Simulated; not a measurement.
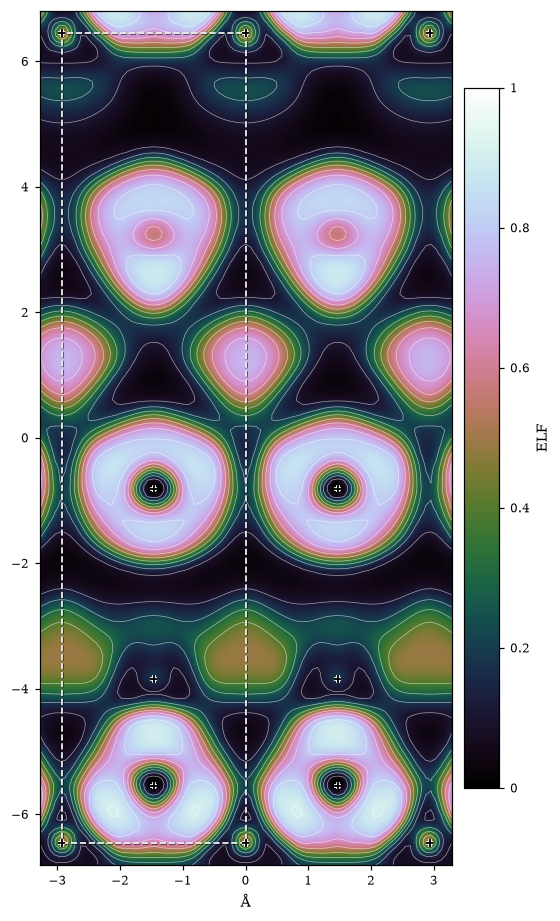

The electron localisation function on a plane through atoms (crosses mark nuclei in the plane).

The calculation used DFT, HSE06, plane waves, PAW.

Candidates:
A. Si$_{3}$N$_{4}$, a = 7.45 Å, b = 7.45 Å, c = 2.93 Å, α = 90.00°, β = 90.00°, γ = 120.00°. Space group P6₃/m; a cell that goes back to a database of computed crystals (as listed there, or changed since), not necessarily the ambient phase; started from the database structure prototype, which need not be the ambient phase; changed on purpose from its base cell (epitaxial xy strain -2.0%); computed pressure about 8 GPa in this cell.
B. Ga$_{2}$O$_{3}$, a = 4.98 Å, b = 4.98 Å, c = 13.71 Å, α = 90.00°, β = 90.00°, γ = 120.00°. Space group R-3c; started from the corundum prototype, which need not be the ambient phase; changed on purpose from its base cell (uniaxial z strain +2.0%); computed pressure about −4 GPa in this cell.

Which candidate gave the map?

Answer. Candidate A: Si$_{3}$N$_{4}$ on the (110) plane of the conventional cell, which holds Si and N. Si–N (1.71 Å): the ELF peaks at about 0.90 between the atoms; a shared but strongly polarised pair.

Time and hardware: of two timed runs behind this (HSE06 single point; inputs of 10 to 14 atoms), the shorter needed 46 s of wall time and the longer 52 s, on one NVIDIA H100 GPU, with 2 threads of AMD EPYC 7R13 (Zen 3). The hosts were shared, so the times are rough. The program was a development build.
